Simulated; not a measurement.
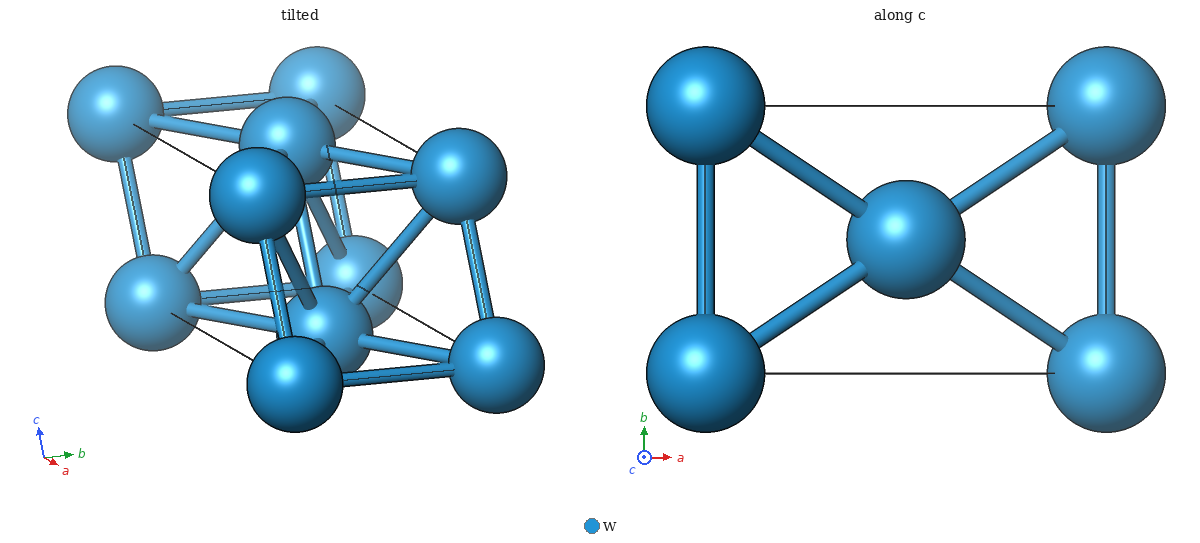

This ball-and-stick model is shown slightly off an axis and along the c axis. One conventional unit cell is framed, with atoms on its boundary repeated.

W, space group C2/m (No. 12), a = 4.97 Å, b = 2.87 Å, c = 2.62 Å, α = 90.00°, β = 120.04°, γ = 90.00°.

Setup: DFT PBEsol, scalar-relativistic, plane waves, PAW; plane waves up to 420 eV, k-points about 0.24 Å⁻¹ apart, Gaussian smearing of 0.1 eV, no spin polarisation.

What is the electronic character?

Answer. A metal: bands cross the Fermi level.

What is the computed pressure?

Answer. The computed pressure is -2.2 GPa (stretched: it would shrink). The stress isn't hydrostatic: its largest component is 4.7 GPa in size.

The model was built from a structure as deposited in the Crystallography Open Database. The cell was then strained or its atoms displaced on purpose. It went into a calculation with the program.

The PBEsol single point behind this took 4.8 s of wall time on one thread (processor not recorded). The program was a development build.
